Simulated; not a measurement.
# Calculations on TiAl

## 1. Relaxation

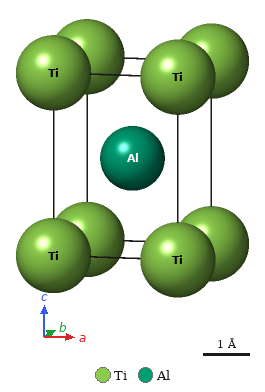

Starting structure of crystalline TiAl (set up in P4/mmm). A spheres-only model of the cell of the calculation, seen slightly off an axis.

Level of theory: DFT PBE, scalar-relativistic, plane waves, PAW.

The input:
```yaml
crystal:
  lattice:
    - [2.8373, 0.0, 0.0]
    - [0.0, 2.8373, 0.0]
    - [0.0, 0.0, 4.0591]
  atoms:
    - { symbol: Ti, position: [0.0, 0.0, 0.0] }
    - { symbol: Al, position: [0.5, 0.5, 0.5] }
basis:
  ecutwfc: 420
kpoints:
  mp_grid: { grid: [14, 14, 10] }
hamiltonian:
  xc: pbe
scf:
  occupations: { method: gaussian, width: 0.1 }
output:
  forces: true
  stress: true
  eigenvalues: true
  write_density: true
  write_potential: true
  elf: true
  volumetric_format: npy
relax:
  adjacent_minimum: "off"
  f_tol: 0.005
  max_steps: 80
  cell: { stress_tol: 0.05 }
```

Command:
```bash
dft run input.yaml --threads 2 --pin off --max-ram 5120MiB --backend cpu --events-out ev --progress --plain --runs-dir out
```

Q: What does the optimiser find from here?

A: No atom moves by more than 0.005 Å relative to the cell. The drawn cell changes as follows: a = b 2.837 → 2.822 Å (−0.5 %), c 4.059 → 4.077 Å (+0.4 %); the volume changes by −0.6 %. Among the contacts that change: Ti1–Ti1 2.837 → 2.822 Å, Al2–Al2 2.837 → 2.822 Å. The space group stays P4/mmm (No. 123). After 3 accepted moves (4 points after the start) the energy has fallen by 0.5 meV per atom. All forces vanish by symmetry, so only the cell relaxes. The pressure goes from −0.73 to 0.00 GPa. At 1 point the geometry stayed and the basis and grid were re-selected for the new cell (energy shift of less than 0.05 meV per atom at most each time).

Step by step:

| step | E − E(0), meV/atom | pressure, GPa | volume, Å³/atom | note |
| --- | --- | --- | --- | --- |
| 0 | 0.00 | -0.73 | 16.338 |  |
| 1 | -0.49 | 0.49 | 16.165 |  |
| 2 | -0.57 | 0.05 | 16.228 |  |
| 3 | -0.57 | 0.00 | 16.234 |  |
| 4 | -0.55 | 0.00 | 16.234 | same geometry, new basis |

## 2. Relaxation

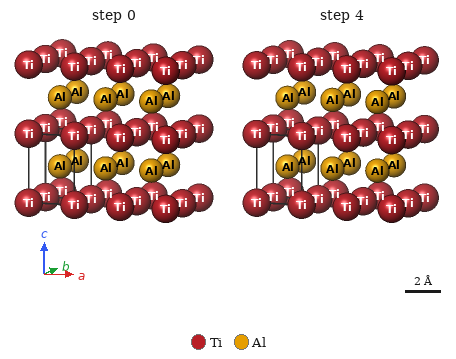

The structure of a crystal of TiAl (set up in P4/mmm) before (left) and after (right) a relaxation, at one scale.

The picture is a spheres-only view of the cell of the calculation, repeated 3 × 2 × 2 with one cell outlined, seen slightly off an axis.

The calculation used an electronic-structure code, DFT PBEsol, scalar-relativistic, plane waves, PAW.

Input
```yaml
crystal:
  lattice:
    - [2.8373, 0.0, 0.0]
    - [0.0, 2.8373, 0.0]
    - [0.0, 0.0, 4.0591]
  atoms:
    - { symbol: Ti, position: [0.0, 0.0, 0.0] }
    - { symbol: Al, position: [0.5, 0.5, 0.5] }
basis:
  ecutwfc: 420
kpoints:
  mp_grid: { grid: [14, 14, 10] }
hamiltonian:
  xc: pbesol
scf:
  occupations: { method: gaussian, width: 0.1 }
output:
  forces: true
  stress: true
  eigenvalues: true
  write_density: true
  write_potential: true
  elf: true
  volumetric_format: npy
relax:
  adjacent_minimum: "off"
  f_tol: 0.005
  max_steps: 80
  cell: { stress_tol: 0.05 }
```

Run as
```bash
dft run input.yaml --threads 4 --pin off --max-ram 10240MiB --backend cpu --events-out ev --progress --plain --runs-dir out
```

What changed between the two?

The energy falls by 7.5 meV per atom in 3 accepted moves (4 points after the start). All forces vanish by symmetry, so only the cell relaxes. The pressure goes from −3.96 to −0.02 GPa. At 1 point the geometry stayed and the basis and grid were re-selected for the new cell (energy shift of 0.1 meV per atom at most each time). No atom moves by more than 0.005 Å relative to the cell. Cell: a = b 2.837 → 2.795 Å (−1.5 %), c 4.059 → 4.039 Å (−0.5 %). Volume −3.4 %. Near-neighbour distances that change, for instance: Ti1–Ti1 2.837 → 2.795 Å, Al2–Al2 2.837 → 2.795 Å, Ti1–Al2 2.854 → 2.826 Å. The space group stays P4/mmm (No. 123).

## 3. Scan

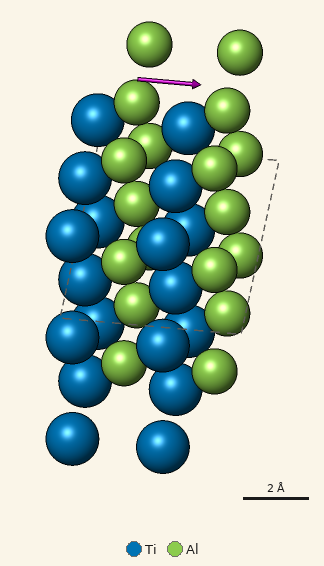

Crystalline TiAl (P4/mmm): the crystal above a cut along the (0 0 1) plane of the conventional cell (between a plane of Ti below and one of Al above, 2.04 Å apart) is slid rigidly by fractions of an in-plane lattice vector 2.82 Å long (a generalised stacking fault). One cut stands in each cell, which starts 12.2 Å high; nothing is relaxed, and the dashed outline marks the cut, the arrow on top the direction of slip. The picture shows the perfect crystal around the cut (dashed). The picture is a spheres-only view of the layers on both sides of the cut, seen obliquely from above.

Method: DFT PBE, scalar-relativistic, plane waves, PAW. Set-up: plane-wave cutoff 420 eV; k-point mesh 21 × 21 × 5; occupations gaussian; smearing width 0.15 eV; no spin polarisation. Energies (free energies at the smearing named) are counted from the relaxed crystal.

The input:
```yaml
crystal:
  lattice:
    - [-2.8220914054, 0.0, 0.0]
    - [0.0, -2.8220914054, 0.0]
    - [0.0, 0.0, 12.2302953755]
  atoms:
    - { symbol: Ti, position: [0.0, 1.0, 0.0] }
    - { symbol: Ti, position: [0.0, 1.0, 0.3333333333] }
    - { symbol: Ti, position: [0.0, 1.0, 0.6666666667] }
    - { symbol: Al, position: [0.5, 0.5, 0.1666666667] }
    - { symbol: Al, position: [0.5, 0.5, 0.5] }
    - { symbol: Al, position: [0.5, 0.5, 0.8333333333] }
basis:
  ecutwfc: 420
kpoints:
  mp_grid: { grid: [21, 21, 5] }
hamiltonian:
  xc: pbe
scf:
  occupations: { method: gaussian, width: 0.15 }
output:
  forces: true
  stress: true
  eigenvalues: true
  write_density: true
  write_potential: true
  elf: true
  volumetric_format: npy
```

Command:
```bash
dft run input.yaml --threads 2 --pin off --max-ram 5120MiB --backend cpu --events-out ev --progress --plain --runs-dir out
```

**Give the energy at each point (the slip: 0.00, 0.10, 0.20, 0.30, 0.40, 0.50, 0.60, 0.80, 1.00).**

| slip (fraction of the lattice vector) | γ (mJ/m²) |
| --- | --- |
| 0.00 | 0 |
| 0.10 | 194 |
| 0.20 | 718 |
| 0.30 | 1393 |
| 0.40 | 1937 |
| 0.50 | 2138 |
| 0.60 | 1937 |
| 0.80 | 718 |
| 1.00 | 0 |

Points that are alike by symmetry were computed once.

The curve starts and ends at zero, since a full lattice vector restores the crystal. Its highest computed point is 2138 mJ/m² at slip 0.50. The points are too sparse to place its extrema closely. Relaxation across the fault would lower the values.

The computed profile (hollow markers are points alike by symmetry):

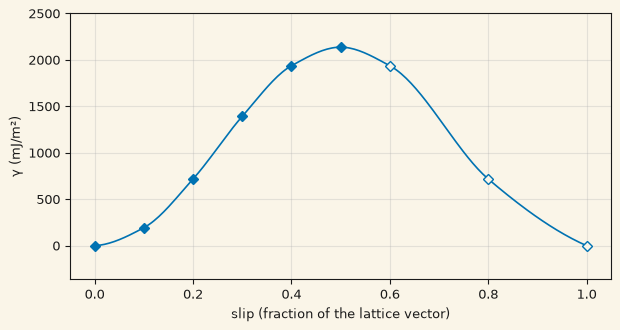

Run times: 6 of the runs behind this (PBE single point; inputs of 6 atoms) took 21 to 75 s of wall time each (median 73 s), on 2 threads of Arm Neoverse V1. The hosts were shared with other jobs. The program was a development build.
